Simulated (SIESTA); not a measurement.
**RuS₂: 7 runs along one coordinate**

System: RuS₂ (Pa-3, 12 atoms in the cell).
Method: Kohn-Sham DFT of a periodic cell, PBEsol, PseudoDojo 0.4 standard, converted to PSML, no spin polarisation (SIESTA 5.4.2).

The 7 runs differ only in the geometry, by an even scaling of the cell at fixed fractional positions. The structure derives from an entry of the Crystallography Open Database.

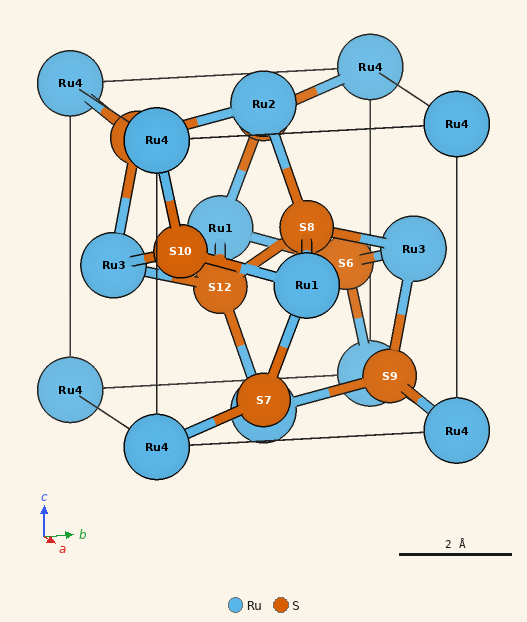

Figure 1. The structure of run 4 (ball-and-stick view of the cell of the calculation, seen slightly off an axis; atoms are numbered from 1 in the order of the input). An atom can appear more than once, as a periodic image.

**Input of run 4**
```
SystemName                      Laurite
SystemLabel                     RuS2
NumberOfSpecies                 2
NumberOfAtoms                   12
%block ChemicalSpeciesLabel
  1  44 Ru
  2  16 S
%endblock ChemicalSpeciesLabel

LatticeConstant                 1.0 Ang
%block LatticeVectors
     5.6106000000     0.0000000000     0.0000000000
     0.0000000000     5.6106000000     0.0000000000
     0.0000000000     0.0000000000     5.6106000000
%endblock LatticeVectors
AtomicCoordinatesFormat         Fractional
%block AtomicCoordinatesAndAtomicSpecies
     0.0000000000     0.5000000000     0.5000000000  1  Ru
     0.5000000000     0.5000000000     0.0000000000  1  Ru
     0.5000000000     0.0000000000     0.5000000000  1  Ru
     0.0000000000     0.0000000000     0.0000000000  1  Ru
     0.3883100000     0.1116900000     0.8883100000  2  S
     0.1116900000     0.8883100000     0.3883100000  2  S
     0.8883100000     0.3883100000     0.1116900000  2  S
     0.6116900000     0.6116900000     0.6116900000  2  S
     0.6116900000     0.8883100000     0.1116900000  2  S
     0.8883100000     0.1116900000     0.6116900000  2  S
     0.1116900000     0.6116900000     0.8883100000  2  S
     0.3883100000     0.3883100000     0.3883100000  2  S
%endblock AtomicCoordinatesAndAtomicSpecies

%block kgrid.MonkhorstPack
    4   0   0  0.0
    0   4   0  0.0
    0   0   4  0.0
%endblock kgrid.MonkhorstPack
XC.Functional                   GGA
XC.Authors                      PBEsol
PAO.BasisSize                   DZP
PAO.EnergyShift                 0.003 Ry
Mesh.Cutoff                     800 Ry
OccupationFunction              FD
ElectronicTemperature           0.05 eV
MaxSCFIterations                120
SCF.MustConverge                false
SCF.Mixer.Method                Pulay
SCF.Mixer.Weight                0.25
SCF.Mixer.History               8
SCF.DM.Tolerance                5.0e-05
SCF.H.Tolerance                 1.0e-03 eV
WriteForces                     true
Charge.Mulliken                 end
%block PAO.Basis
  Ru 5
  n=4 0 2
    3.003 0.000
  n=5 0 2
    8.548 0.000
  n=4 1 2
    3.442 0.000
  n=5 1 1
    8.548
  n=4 2 2
    5.925 0.000
%endblock PAO.Basis
```

Command:
```bash
siesta RuS2.fdf > RuS2.out 2>&1
```

Lattice vectors (Å) and fractional positions of run 4:
```
   5.610600    0.000000    0.000000
   0.000000    5.610600    0.000000
   0.000000    0.000000    5.610600
Ru  0.000000  0.500000  0.500000
Ru  0.500000  0.500000  0.000000
Ru  0.500000  0.000000  0.500000
Ru  0.000000  0.000000  0.000000
S   0.388310  0.111690  0.888310
S   0.111690  0.888310  0.388310
S   0.888310  0.388310  0.111690
S   0.611690  0.611690  0.611690
S   0.611690  0.888310  0.111690
S   0.888310  0.111690  0.611690
S   0.111690  0.611690  0.888310
S   0.388310  0.388310  0.388310
```

Run 6 differs from it as follows:
```diff
-     5.6106000000     0.0000000000     0.0000000000
-     0.0000000000     5.6106000000     0.0000000000
-     0.0000000000     0.0000000000     5.6106000000
+     5.6844321511     0.0000000000     0.0000000000
+     0.0000000000     5.6844321511     0.0000000000
+     0.0000000000     0.0000000000     5.6844321511
```

**Results, with one run withheld**

| run | volume per atom (Å³) | free energy per atom, from the lowest run given (meV) | pressure (GPa) | gap on the mesh (eV) |
| --- | --- | --- | --- | --- |
| 1 | 13.835 | 34.09 | 13.49 | 0.83 |
| 2 | 14.129 | 14.15 | 8.32 | 0.83 |
| 3 | 14.424 | 3.13 | 3.77 | 0.84 |
| 4 | 14.718 | 0.00 | −0.26 | 0.84 |
| 5 | 15.012 | 3.86 | −3.86 | 0.84 |
| 6 | 15.307 | ? | ? | ? |
| 7 | 15.601 | 29.63 | −9.90 | 0.83 |

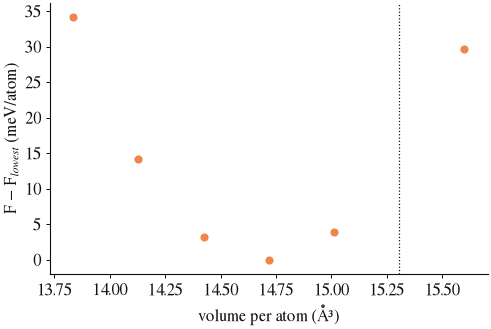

Figure 2. Free energy per atom of the runs given; the dotted line marks run 6.

Fit the runs given and predict run 6.

A cubic polynomial in V^(−2/3) (the Birch–Murnaghan form), fitted to the 6 runs given, misses them by at most 0.02 meV per atom. With x = V^(−2/3) − 0.16740 Å⁻², it reads F = 0.35464 + 1043.4 x + 7.1792e+05 x² + 2.0216e+06 x³ (meV per atom). At run 6 it gives 14.00 meV per atom, and the run itself gives 13.96. The slope of the fit gives a pressure −dF/dV of −7.07 GPa there, and the run prints −7.07 GPa. The fit has its minimum at 14.696 Å³ per atom, where V d²F/dV² gives 192 GPa. Cell shape and fractional positions are held, so this is the stiffness under even scaling; the relaxed bulk modulus wasn't computed.

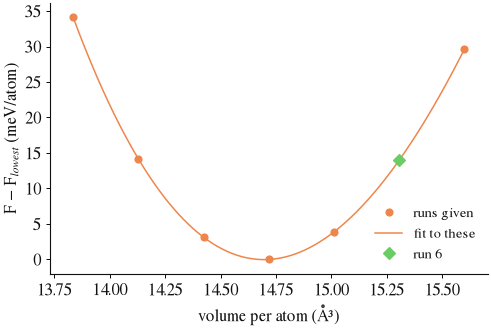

Figure 3. The fit and the withheld run.

**Some lines of the output (run 6)**
```
[...]
outcell: Cell volume (Ang**3)        :    183.6797
stepf: Fermi-Dirac step function
siesta: Etot    =    -13382.151013
siesta: FreeEng =    -13382.158529
        iscf     Eharris(eV)        E_KS(eV)     FreeEng(eV)     dDmax    Ef(eV) dHmax(eV)
siesta: E_KS(eV) =           -13399.2515
siesta: E_KS - E_eggbox =    -13399.2515
siesta: Etot    =    -13399.251495
siesta: FreeEng =    -13399.251533
siesta:         Fermi =      -4.832841
siesta: Cell volume =        183.679742 Ang**3
    Orbital volume contribution        =          10.177418 eV
```

Notes: Points of doubt noted for this run: mulliken charges of long orbitals. With a small basis of atomic orbitals these values can differ much from converged plane-wave results.

Cost: 7 timed runs behind this (PBEsol single point; inputs of 12 atoms) took 3.4 to 4.9 min of wall time each (median 4.4 min), on one thread of Intel Xeon 6975P-C (Granite Rapids). Launch command of the longest: `siesta < RuS2.fdf > RuS2.out 2>&1`. The hosts were shared with other jobs, which can slow a run.
